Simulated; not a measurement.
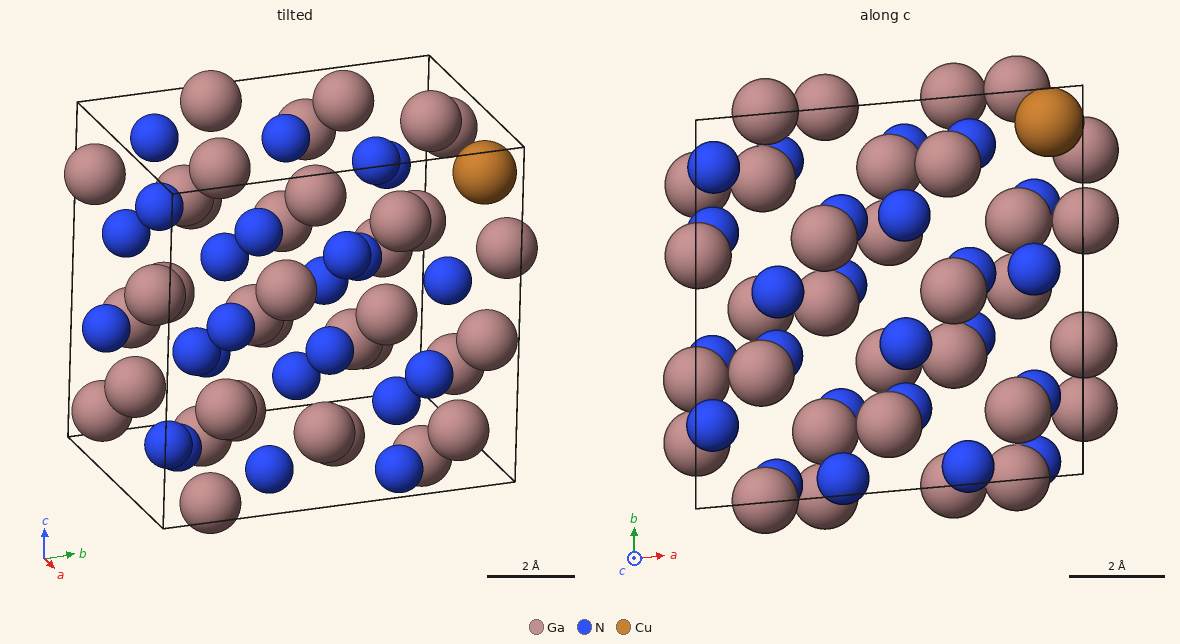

An orthographic spheres-only view of the structure, slightly off an axis and along the c axis. One simulation cell is framed, with atoms on its boundary repeated. Cell: a = 8.302 Å, b = 8.302 Å, c = 8.302 Å, α = 84.36°, β = 84.36°, γ = 84.36°.

Notes on the structure:

The material is Ga$_{24}$CuN$_{24}$. It takes space group R3 (No. 146) on a rhombohedral (trigonal R) lattice. The cell has 49 atoms, namely 24 Ga, 1 Cu, 24 N. The Ga atoms are each bonded to four N in a distorted tetrahedral arrangement at about 1.9 to 2.1 Å. The coordination shell of Cu holds three N in a trigonal pyramidal arrangement at about 2.0 Å. Some metal-metal contacts may not be counted.

The model was built from a structure listed in the Materials Project, repeated into a supercell with a point defect put in. The atoms were relaxed in a fixed cell with DFT PBE, scalar-relativistic, plane waves, PAW.

Time and hardware: a run of the PBE relaxation behind this (49 atoms in its input) took 44 s of wall time on 4 threads of AMD EPYC 9R45 (Zen 5), with a peak memory of 3.2 GiB. The host was shared, so the time is rough. The program was a development build.
